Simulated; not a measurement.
# Cu: what the fields show

The calculation's input:

```
crystal:
  lattice:
    - [2.5340966698, 0.0, 0.0]
    - [-1.2670483349, 2.1945920917, 0.0]
    - [0.0, 0.0, 4.112571]
  atoms:
    - { symbol: Cu, position: [0.3333333333, 0.6666666667, 0.25], spin: 1.2 }
    - { symbol: Cu, position: [0.6666666667, 0.3333333333, 0.75], spin: 1.2 }
magnetization:
  spin_polarized: true
  initial_magnetization: 2.4
  spin_locking: { lock_magnetization: hard }
kpoints:
  mp_grid: { grid: [17, 17, 9] }
scf:
  occupations: { method: fermi_dirac, width: 0.1 }
  lower_state_search: "off"
hamiltonian:
  xc: r2scan
  pseudopotentials: { kind: paw }
output:
  forces: true
  stress: true
  eigenvalues: true
  write_density: true
  write_potential: true
  elf: true
  volumetric_format: npy
```

Launched as:

```sh
dft run input.yaml --threads 1 --pin off --max-ram 3072MiB --backend cpu --events-out ev --progress --plain --runs-dir out
```

Below, planes, directions and counts refer to the conventional cell (a = 2.53 Å, b = 2.53 Å, c = 4.11 Å, α = 90.00°, β = 90.00°, γ = 120.00°).

Space group P6₃/mmc; a cell that goes back to a database of computed crystals (as listed there, or changed since), not necessarily the ambient phase; computed pressure about 22 GPa in this cell; spin-polarised.

The calculation used DFT, r2SCAN, PAW with the program's default frozen-core files, scalar-relativistic.

In a PAW calculation such maps are meaningful between the atoms, not at the nuclei.

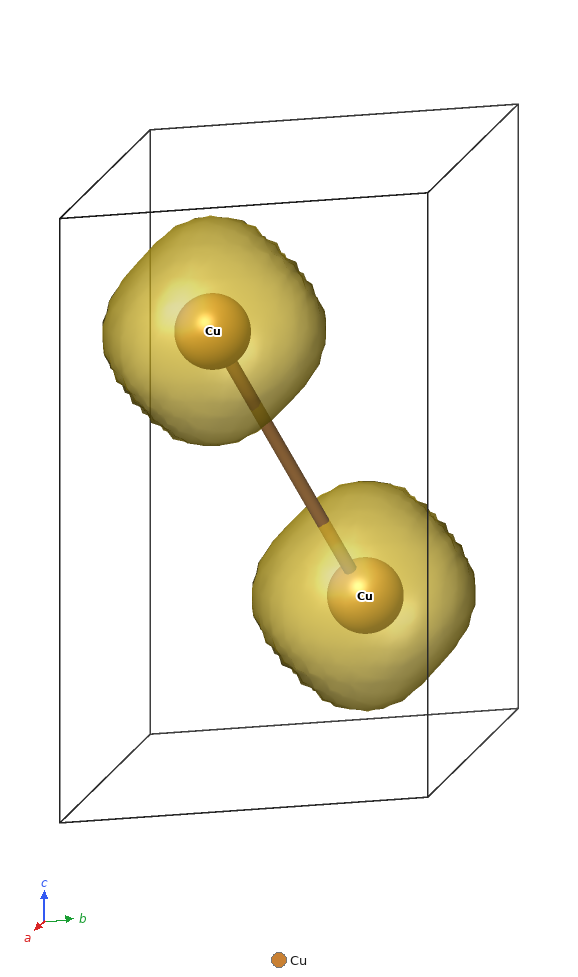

Figure 1. Isosurfaces of the spin density (up minus down) at +0.1 (yellow) and −0.1 e/Å³ (cyan), seen slightly off an axis. Sticks mark near contacts.

**Which atoms carry the moments, and with what signs?**

The largest spin moments sit on Cu: +0.9 μB (×2) in one cell of 2 atoms: parallel moments (a ferromagnetic arrangement) in this solution. The cell of the calculation (2 atoms) carries 2.4 μB of net spin moment. Only one sign reaches the isovalue.

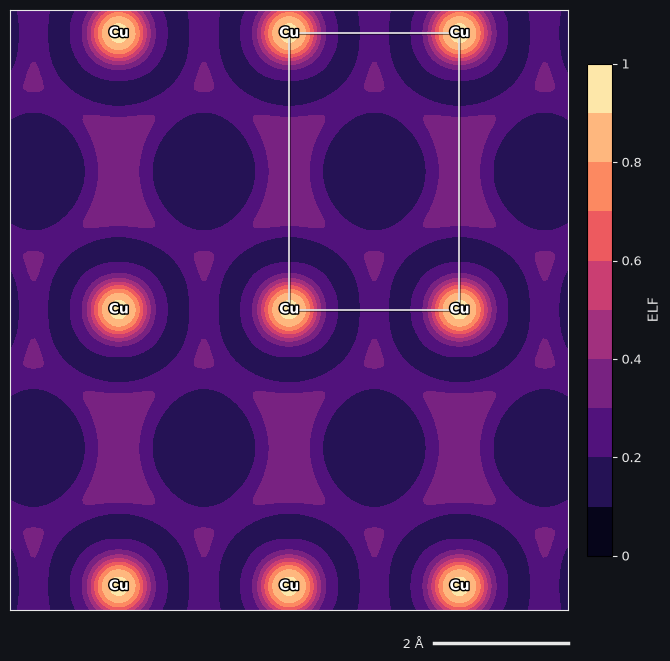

Figure 2. Electron localisation function on the (100) plane of the conventional cell.

**Read the bonding off the picture.**

The section cuts through Cu sites.
Atoms just off the plane (Cu, 0.7 Å away) can leave unmarked features too.
Cu–Cu (2.53 Å): the ELF is about 0.25 at the midpoint: no localised pair shows between them.
The features right at Cu lie inside the PAW spheres, where the map follows smoothed inner orbitals and isn't to be read closely.

**Does the calculation make it a metal, or give it a gap?**

It is gapless in this calculation (a metal or semimetal).

The run behind this (2 atoms in its input) needed 57 s of wall time on one thread of Arm Neoverse V1, with a peak memory of 0.52 GiB. The host was shared, so the time is rough. The program was a development build.
